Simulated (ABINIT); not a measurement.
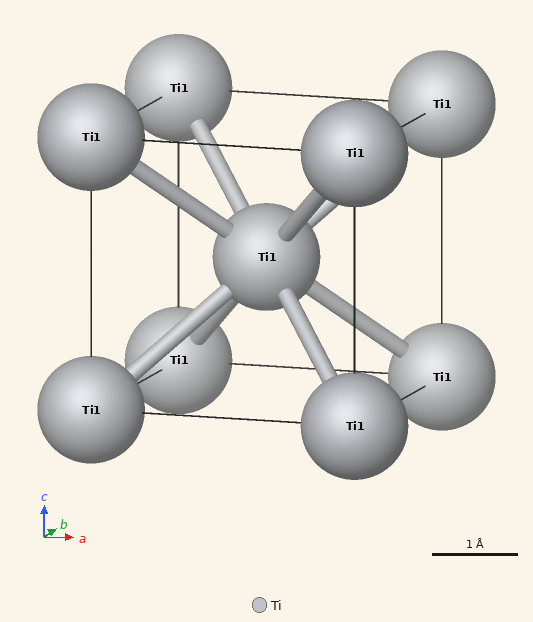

Figure 1. The structure as given in the input (ball-and-stick view of the cell 2 times as large as that of the calculation, set on its symmetry axes, seen slightly off an axis; atoms are numbered from 1 in the order of the input). Near neighbours in the crystal (not all of them lie inside the picture): Ti has 8 Ti at 2.84 Å.

**Optical-spectrum calculation, with input and output: Ti (part 1 of 2)**

- system: Ti (Im-3m, 1 atom in the cell)
- method: Kohn-Sham DFT of a periodic cell, PBE, PseudoDojo NC SR PBE v0.4 stringent, no spin polarisation (ABINIT 10.8.3)

The structure derives from an entry of the Crystallography Open Database.

## What the program printed
```
.Version 10.8.3 of ABINIT
 DATASET    1 : space group Im -3 m (#229); Bravais cI (body-center cubic)
================================================================================
 Values of the parameters that define the memory need for DATASET  1.
     intxc =       0    ionmov =       0      iscf =       7    lmnmax =       6
     lnmax =       6     mgfft =      30  mpssoang =       3    mqgrid =    3001
     natom =       1  nloc_mem =       1    nspden =       1   nspinor =       1
    nsppol =       1      nsym =      48    n1xccc =    2501    ntypat =       1
    occopt =       3   xclevel =       2
       mpw =        1358          nfft =       27000          nkpt =         330
================================================================================
================================================================================

 DATASET    2 : space group Im -3 m (#229); Bravais cI (body-center cubic)
================================================================================
 Values of the parameters that define the memory need for DATASET  2.
     intxc =       0    ionmov =       0      iscf =      -3    lmnmax =       6
     lnmax =       6     mgfft =      30  mpssoang =       3    mqgrid =    3001
     natom =       1  nloc_mem =       1    nspden =       1   nspinor =       1
    nsppol =       1      nsym =      48    n1xccc =    2501    ntypat =       1
    occopt =       3   xclevel =       2
       mpw =        1358          nfft =       27000          nkpt =         330
================================================================================
================================================================================

 DATASET    3 : space group Im -3 m (#229); Bravais cI (body-center cubic)
================================================================================
 Values of the parameters that define the memory need for DATASET  3.
     intxc =       0    ionmov =       0      iscf =       7    lmnmax =       6
     lnmax =       6     mgfft =      30  mpssoang =       3    mqgrid =    3001
     natom =       1  nloc_mem =       1    nspden =       1   nspinor =       1
    nsppol =       1      nsym =      48    n1xccc =    2501    ntypat =       1
    occopt =       3   xclevel =       2
       mpw =        1358          nfft =       27000          nkpt =         330
================================================================================
================================================================================

--------------------------------------------------------------------------------
------------- Echo of variables that govern the present computation ------------
--------------------------------------------------------------------------------
 -outvars: echo values of preprocessed input variables --------
            acell      5.3711598281E+00  5.3711598281E+00  5.3711598281E+00 Bohr
              amu      4.78800000E+01
             ecut      3.80000000E+01 Hartree
           getden1          0
           getden2          1
           getden3          0
           getwfk1          0
           getwfk2          0
           getwfk3          2
             iscf1          7
             iscf2         -3
             iscf3          7
              ixc          11
           jdtset        1    2    3
                       outvar_i_n : Printing only first  50 k-points.
         kptrlatt       18    0   18      0   18   18    -18  -18    0
          kptrlen      1.11637461E+02
            natom           1
            nband1         10
            nband2         22
            nband3         18
           nbdbuf1          0
           nbdbuf2          4
           nbdbuf3          0
           ndtset           3
            ngfft          30      30      30
             nkpt         330
            nstep1         80
            nstep2        120
            nstep3         80
             nsym          48
           ntypat           1
                       prtocc : prtvol=0, do not print more k-points.
                       prtocc : prtvol=0, do not print more k-points.
                       prtocc : prtvol=0, do not print more k-points.
           occopt           3
        optdriver1          0
        optdriver2          0
        optdriver3          8
           prtden1          1
           prtden2          0
           prtden3          1
        prtebands           0
           prteig           0
           prtevk1          0
           prtevk2          0
           prtevk3          1
            prtwf1          0
            prtwf2          1
            prtwf3          1
            rprim     -5.7735026920E-01  5.7735026920E-01  5.7735026920E-01
                       5.7735026920E-01 -5.7735026920E-01  5.7735026920E-01
                       5.7735026920E-01  5.7735026920E-01 -5.7735026920E-01
           shiftk      5.00000000E-01  5.00000000E-01 -5.00000000E-01
          spgroup         229
           tolvrs1     1.00000000E-12
           tolvrs2     0.00000000E+00
           tolvrs3     0.00000000E+00
           tolwfr1     0.00000000E+00
           tolwfr2     1.00000000E-12
           tolwfr3     0.00000000E+00
           tsmear      4.99791000E-03 Hartree
            typat      1
         wfk_task1          0
         wfk_task2          0
         wfk_task3          7
                       outvars : Printing only first  50 k-points.
            znucl       22.00000

================================================================================

 chkinp: Checking input parameters for consistency, jdtset=   1.

 chkinp: Checking input parameters for consistency, jdtset=   2.

 chkinp: Checking input parameters for consistency, jdtset=   3.

================================================================================
== DATASET  1 ==================================================================

--- !DatasetInfo
iteration_state: {dtset: 1, }
dimensions: {natom: 1, nkpt: 330, mband: 10, nsppol: 1, nspinor: 1, nspden: 1, mpw: 1358, }
cutoff_energies: {ecut:  38.0, pawecutdg:  -1.0, }
electrons: {nelect:   1.20000000E+01, charge:   0.00000000E+00, occopt:   3.00000000E+00, tsmear:   4.99791000E-03, }
meta: {optdriver: 0, ionmov: 0, optcell: 0, iscf: 7, paral_kgb: 0, }
...

 Exchange-correlation functional for the present dataset will be:
  GGA: Perdew-Burke-Ernzerhof functional - ixc=11
  J.P.Perdew, K.Burke, M.Ernzerhof, PRL 77, 3865 (1996)

 Real(R)+Recip(G) space primitive vectors, cartesian coordinates (Bohr,Bohr^-1):
 R(1)= -3.1010406  3.1010406  3.1010406  G(1)=  0.0000000  0.1612362  0.1612362
 R(2)=  3.1010406 -3.1010406  3.1010406  G(2)=  0.1612362  0.0000000  0.1612362
 R(3)=  3.1010406  3.1010406 -3.1010406  G(3)=  0.1612362  0.1612362  0.0000000
 Unit cell volume ucvol=  1.1928404E+02 bohr^3
 Angles (23,13,12)=  1.09471221E+02  1.09471221E+02  1.09471221E+02 degrees

 getcut: wavevector=  0.0000  0.0000  0.0000  ngfft=  30  30  30
         ecut(hartree)=     38.000   => boxcut(ratio)=   2.01278

--- Pseudopotential description ------------------------------------------------
- pspini: atom type   1  psp file is ./Ti.upf
  22.00000  12.00000  171031                  znucl, zion, pspdat
12 -101130 2 -1 1586                          pspcod,pspxc,lmax,lloc,mmax
     nproj     2     2     2

   1.76177346E+02                                ecore*ucvol(ha*bohr**3)
--------------------------------------------------------------------------------

================================================================================

--- !BeginCycle
iteration_state: {dtset: 1, }
solver: {iscf: 7, nstep: 80, nline: 4, wfoptalg: 0, }
tolerances: {tolvrs: 1.00E-12, }
...

     iter   Etot(hartree)      deltaE(h)  residm     vres2
 ETOT  1  -59.312066325280    -5.931E+01 3.213E-01 4.164E+01
 ETOT  2  -59.340583726749    -2.852E-02 1.884E-01 4.271E+01
 ETOT  3  -59.353768887666    -1.319E-02 3.690E-02 1.147E-01
 ETOT  4  -59.353808828826    -3.994E-05 1.004E-02 4.152E-03
 ETOT  5  -59.353810055929    -1.227E-06 2.420E-03 4.346E-05
 ETOT  6  -59.353810071701    -1.577E-08 4.519E-03 1.394E-08
 ETOT  7  -59.353810071750    -4.906E-11 6.986E-04 2.769E-09
 ETOT  8  -59.353810071750     2.061E-13 1.084E-03 4.582E-12
 ETOT  9  -59.353810071752    -1.648E-12 3.478E-04 4.481E-13

 At SCF step    9       vres2   =  4.48E-13 < tolvrs=  1.00E-12 =>converged.

 Cartesian components of stress tensor (hartree/bohr^3)
  sigma(1 1)=  6.22997374E-05  sigma(3 2)=  0.00000000E+00
  sigma(2 2)=  6.22997374E-05  sigma(3 1)=  0.00000000E+00
  sigma(3 3)=  6.22997374E-05  sigma(2 1)=  0.00000000E+00

--- !ResultsGS
iteration_state: {dtset: 1, }
comment   : Summary of ground state results
lattice_vectors:
- [ -3.1010406,   3.1010406,   3.1010406, ]
- [  3.1010406,  -3.1010406,   3.1010406, ]
- [  3.1010406,   3.1010406,  -3.1010406, ]
lattice_lengths: [   5.37116,    5.37116,    5.37116, ]
lattice_angles: [109.471, 109.471, 109.471, ] # degrees, (23, 13, 12)
lattice_volume:   1.1928404E+02
convergence: {deltae: -1.648E-12, res2:  4.481E-13, residm:  3.478E-04, diffor: null, }
etotal    :  -5.93538101E+01
entropy   :   0.00000000E+00
fermie    :   3.50561390E-01
cartesian_stress_tensor: # hartree/bohr^3
- [  6.22997374E-05,   0.00000000E+00,   0.00000000E+00, ]
- [  0.00000000E+00,   6.22997374E-05,   0.00000000E+00, ]
- [  0.00000000E+00,   0.00000000E+00,   6.22997374E-05, ]
pressure_GPa:  -1.8329E+00
xred      :
- [  0.0000E+00,   0.0000E+00,   0.0000E+00, Ti]
cartesian_forces: # hartree/bohr
- [ -0.00000000E+00,  -0.00000000E+00,  -0.00000000E+00, ]
force_length_stats: {min:   0.00000000E+00, max:   0.00000000E+00, mean:   0.00000000E+00, }
...

 Integrated electronic density in atomic spheres:
 ------------------------------------------------
 Atom  Sphere_radius  Integrated_density
    1        2.00000          9.52318797
================================================================================

 ----iterations are completed or convergence reached----

 Mean square residual over all n,k,spin=   28.857E-08; max=  34.781E-05
 reduced coordinates (array xred) for    1 atoms
       0.000000000000      0.000000000000      0.000000000000
 rms dE/dt=  0.0000E+00; max dE/dt=  0.0000E+00; dE/dt below (all hartree)
    1       0.000000000000      0.000000000000      0.000000000000
```
